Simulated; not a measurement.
Si$_{2}$Mo

```
Si Mo
1.0
     3.20142    0.00000    0.00000
     0.00000    3.20142    0.00000
     0.00000    0.00000    7.81786
Si Mo
4 2
Cartesian
  0.0000 0.0000 5.1965
  1.6007 1.6007 1.2875
  0.0000 0.0000 2.6214
  1.6007 1.6007 6.5303
  0.0000 0.0000 0.0000
  1.6007 1.6007 3.9089
```

Space group I4/mmm; computed without spin polarisation.

The calculation used DFT r2SCAN, scalar-relativistic, plane waves, PAW.

**Predict the valence pseudo-density and electron localisation function between the atoms.**

Si–Si (2.58 Å): ρ is about 0.34 e/Å³ halfway; the ELF peaks at about 0.50 in the valence shell of Si, 1.0 Å from its nucleus, and is about 0.50 at the midpoint.
Si–Mo (2.62 Å): the density is about 0.4 e/Å³ at the midpoint; the ELF peaks at about 0.80 in the valence shell of Si, 0.9 Å from its nucleus, and is about 0.40 at the midpoint.

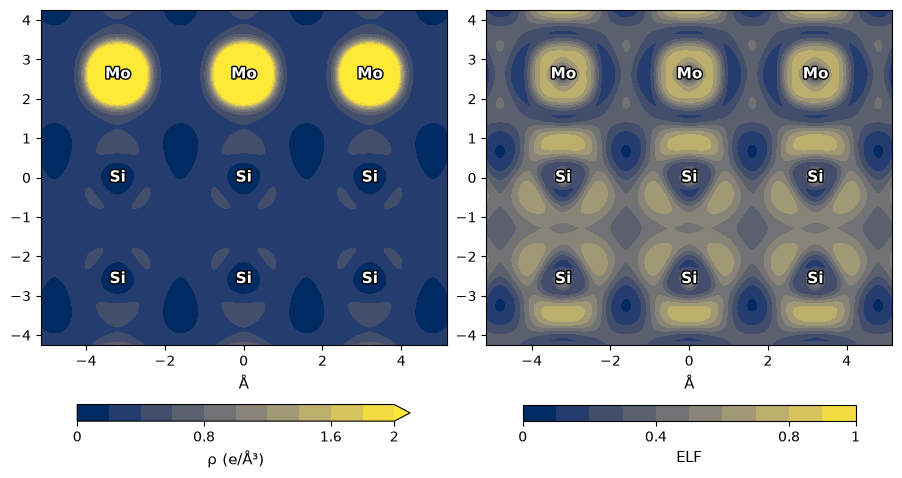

Computed valence pseudo-density and electron localisation function on the (100) plane of the conventional cell, in this order. 

In a PAW calculation such maps are meaningful between the atoms, not at the nuclei.

Timing: the r2SCAN cell relaxation behind this (3 atoms in its input) took 2.3 min (wall time) on one thread of Arm Neoverse V2, with a peak memory of 0.82 GiB. Launch command: `dft run input.yaml --threads 1 --pin off --max-ram 2560MiB --backend cpu --events-out ev --progress --plain --runs-dir out`. The host was shared, and the program was a development build.
